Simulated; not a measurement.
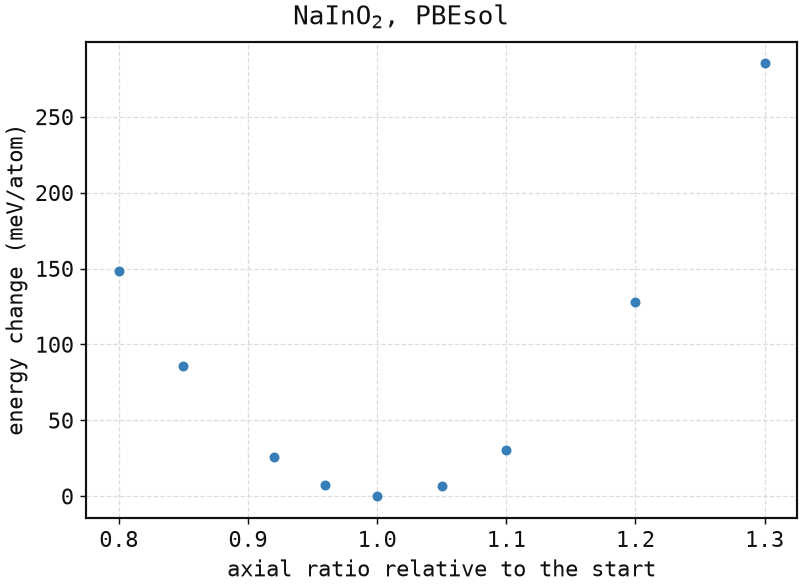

The plot gives the computed energy change against relative axial ratio for NaInO₂, space group R-3m (No. 166).

Cell as given: a = 5.741 Å, b = 5.741 Å, c = 5.741 Å, α = 32.84°, β = 32.84°, γ = 32.84°; 4 atoms.

Method: deformation of a crystal at fixed volume, lengths along the axis scaled against those across it, fractional coordinates fixed, by plane-wave density functional theory with PAW datasets, free energies less that of the undisturbed cell; scalar-relativistic. Level: PBEsol, no spin polarisation.

```json
{"setting": "wave cutoff", "value": "420 eV"}
{"setting": "k mesh", "value": "12×12×12"}
{"setting": "occupations", "value": "Gaussian"}
{"setting": "smearing width", "value": "0.05 eV"}
{"setting": "k shift", "value": "(0, 0, 0) (mesh steps)"}
{"setting": "start", "value": "as given"}
{"setting": "path", "value": "axial"}
{"setting": "axis direction", "value": "(0, 0, 1) (Cartesian unit vector)"}
```

The numbers behind the figure:

| axial ratio relative to the start | energy change (meV/atom) |
| --- | --- |
| 0.80 | 148 |
| 0.85 | 86 |
| 0.92 | 26 |
| 0.96 | 7 |
| 1.00 | 0 |
| 1.05 | 7 |
| 1.10 | 31 |
| 1.20 | 128 |
| 1.30 | 285 |

Note: reference crystal is not relaxed; the atomic fractions, and in a volume scan the shape, are frozen while scaling, which makes layered, chain and framework solids too stiff.

Time and hardware: 9 of the runs behind this (PBEsol single point; inputs of 4 atoms) took 3.2 to 3.5 s of wall time each (median 3.3 s), on one thread (processor not recorded). The program was a development build.
